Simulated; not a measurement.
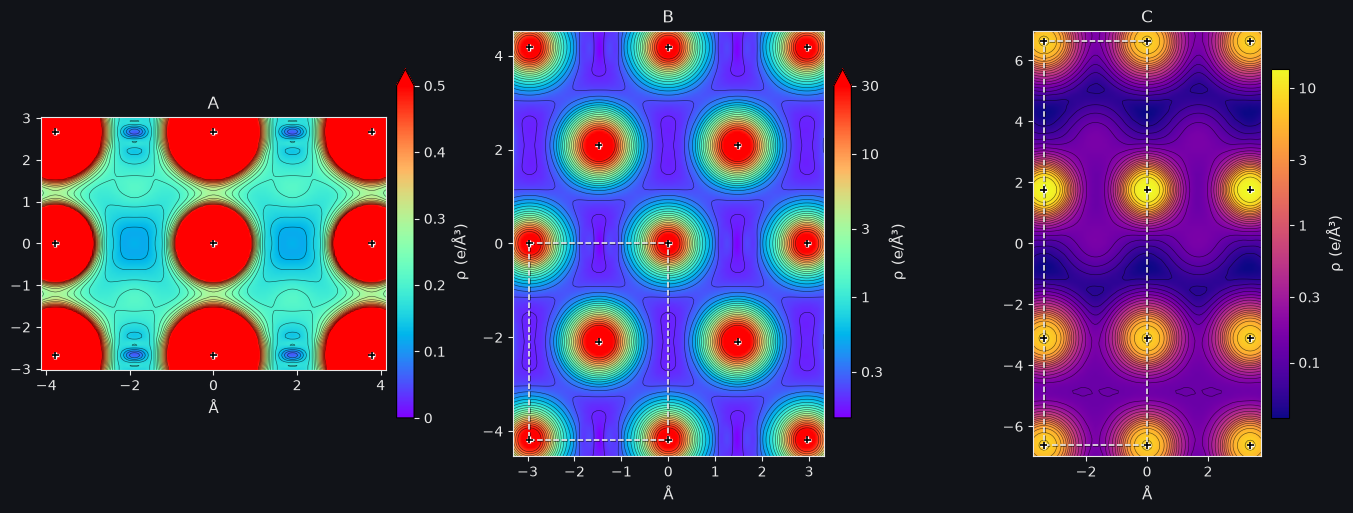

The valence pseudo-density of 3 systems, each on a plane through atoms (crosses mark nuclei in the plane).

All numbers below come from DFT r2SCAN, scalar-relativistic, plane waves, PAW.

System 1: ZnCu, the (101) plane of the conventional cell. Space group Pm-3m; started from the ZnCu prototype; changed on purpose from its base cell (volume × 1.040); computed pressure about −5 GPa in this cell; computed without spin polarisation.

```
Zn Cu
1.0
     2.95843    0.00000    0.00000
     0.00000    2.95843    0.00000
     0.00000    0.00000    2.95843
Zn Cu
1 1
Direct
  0.50000 0.50000 0.50000
  0.00000 0.00000 0.00000
```

System 2: Bi₂Pd, the (100) plane of the conventional cell. Space group I4/mmm; started from the Bi2Pd prototype.

```
Bi Pd
1.0
     3.38132    0.00000    0.00000
     0.00000    3.38132    0.00000
     0.00000    0.00000   13.25515
Bi Pd
4 2
Direct
  0.00000 0.00000 0.36713
  0.50000 0.50000 0.86713
  0.50000 0.50000 0.13287
  0.00000 0.00000 0.63287
  0.00000 0.00000 0.00000
  0.50000 0.50000 0.50000
```

System 3: Cu₃Au, the (110) plane of the conventional cell. Space group Pm-3m; started from the Cu3Au prototype; changed on purpose from its base cell (volume × 1.040); computed pressure about −6 GPa in this cell; computed without spin polarisation.

```xyz
4
Lattice="3.7822 0.0000 0.0000 0.0000 3.7822 0.0000 0.0000 0.0000 3.7822" Properties=species:S:1:pos:R:3 pbc="T T T"
Cu    0.0000    1.8911    1.8911
Cu    1.8911    0.0000    1.8911
Cu    1.8911    1.8911    0.0000
Au    0.0000    0.0000    0.0000
```

### Match each panel to its system.

Panel A is system 3, Cu₃Au: the plane holds Cu and Au. Cu–Au (2.67 Å): ρ at the midpoint is about 0.32 e/Å³. Panel B is system 1, ZnCu: the plane holds Zn and Cu. Zn–Cu (2.56 Å): the density is about 0.26 e/Å³ at the midpoint. Panel C is system 2, Bi₂Pd: the plane holds Bi and Pd. Bi–Bi (3.38 Å): ρ at the midpoint is about 0.16 e/Å³.

Cost: 3 timed runs behind this (r2SCAN single point; inputs of 2 to 4 atoms) took 1.1 to 94 s of wall time each, on 4 threads of various Arm Neoverse and Intel Xeon processors. Launch command: `dft run input.yaml --threads 4 --pin off --max-ram 7168MiB --backend cpu --events-out ev --progress --plain --runs-dir out`. The hosts were shared with other jobs. The program was a development build.
